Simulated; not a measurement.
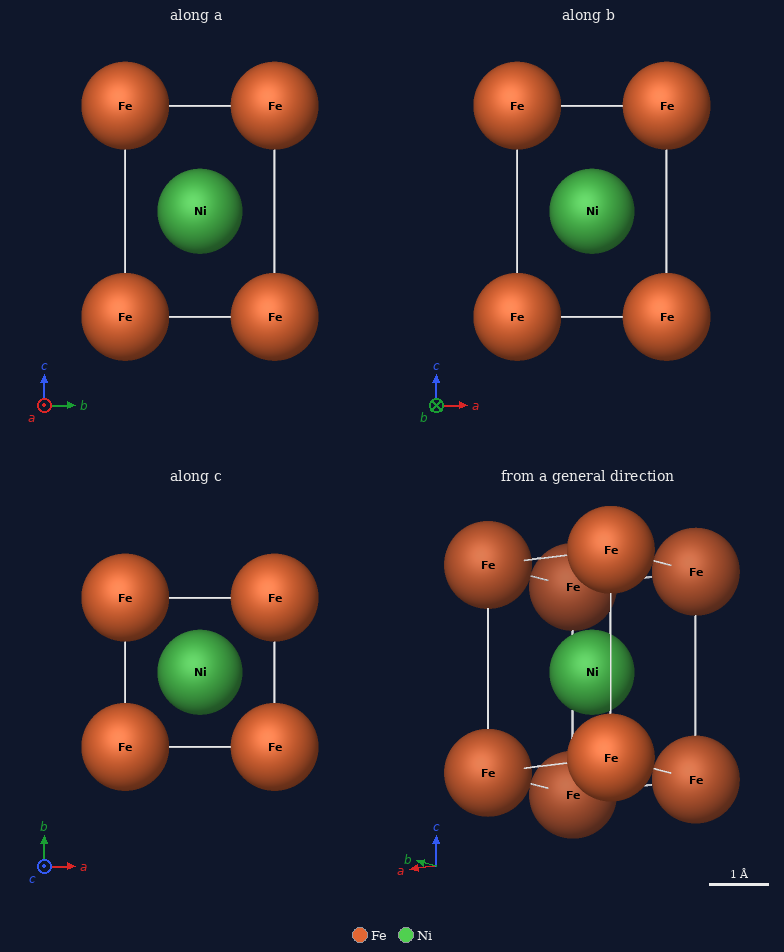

Shown here is a spheres-only view of the crystal, taken along the a axis, along the b axis, along the c axis and from a general direction. The conventional unit cell is outlined; an atom on or near a face, edge or corner is repeated at each equivalent position.

The box has a = 2.533 Å, b = 2.533 Å, c = 3.582 Å, α = 90.00°, β = 90.00°, γ = 90.00°.

Count the atoms and give the formula.

FeNi. The cell holds 1 Fe, 1 Ni, counting shared atoms by their share.

Determine the space group.

P4/mmm (No. 123), with Fe on 1a and Ni on 1d.

What is the name of this structure type?

CuAu (L1₀) type.

The model was built from a structure as deposited in the Crystallography Open Database. Earlier steps of the study may have refined or changed the cell and positions. It was set up as input for a calculation with the program.

Timing: the run behind this (4 atoms in its input) lasted 40 s of wall time on 2 threads of Arm Neoverse N1, with a peak memory of 0.52 GiB. The host was shared with other jobs. The program was a development build.
